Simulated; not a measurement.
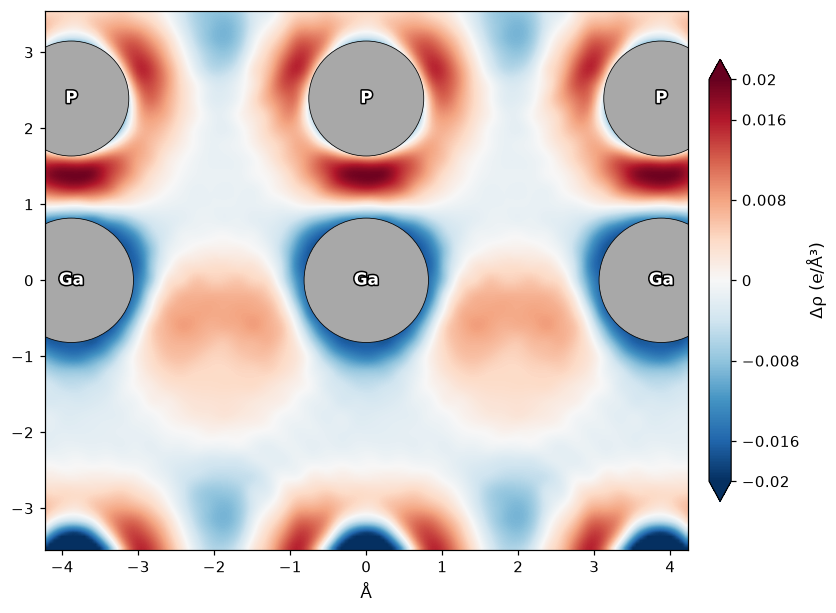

GaP. Difference of the valence pseudo-densities of two functionals at the same geometry, on the (010) plane of the calculation cell: one of LDA and r2SCAN less the other.

Both computed with an electronic-structure code (plane waves, PAW), on the same k-point mesh. Grey discs cover the atomic cores.

```
Ga P
1.0
     3.88110    0.00000    0.00000
    -1.94055    3.36113    0.00000
     0.00000    0.00000    6.39383
Ga P
2 2
Direct
  0.66667 0.33333 0.49995
  0.33333 0.66667 0.99995
  0.66667 0.33333 0.87405
  0.33333 0.66667 0.37405
```

Q: Which was subtracted from which, and what does the map show?

A: It is r2SCAN less LDA. Against LDA, r2SCAN gives less density around Ga (−0.010 e/Å³ on average at 1.0 Å from the nucleus), more density around P (+0.009 e/Å³ on average at 0.9 Å from the nucleus) and a change of +0.015 e/Å³ at the midpoint of Ga–P.

Wall times with 4 atoms in the input: LDA single point, 94 s; r2SCAN single point, 2.4 min. They ran on one thread of Arm Neoverse V1. The times give a sense of scale, and aren't a controlled comparison. The hosts were shared with other jobs. The program was a development build.
